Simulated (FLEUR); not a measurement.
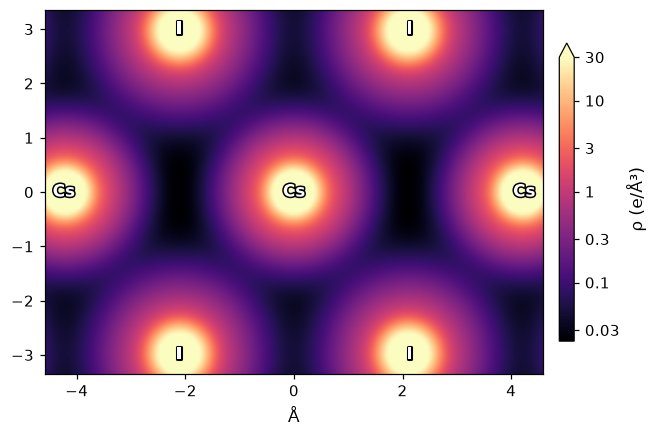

*CsI. Electron density on the (011̄) plane of the conventional cell.*

Space group Pm-3m.

Method: FLEUR MaX-R8.1 (later development tree), FLEUR Kohn-Sham DFT of a periodic cell, LDA, all-electron.

```
CELL_PARAMETERS angstrom
4.23935 0.00000 0.00000
0.00000 4.23935 0.00000
0.00000 0.00000 4.23935
ATOMIC_POSITIONS crystal
Cs 0.00000 0.00000 0.00000
I 0.50000 0.50000 0.50000
```

Describe what can be read from this map.

Answer.
- The section cuts through Cs and I sites.
- Cs–I (3.67 Å): the density is about 0.09 e/Å³ at the midpoint.
- Between the atoms the lowest density in this plane is 0.02 e/Å³.

Time and hardware: the LDA band structure behind this (2 atoms in its input) took 44 s (wall time) on one thread of Arm Neoverse V1. The host was shared with other jobs, which can slow a run.
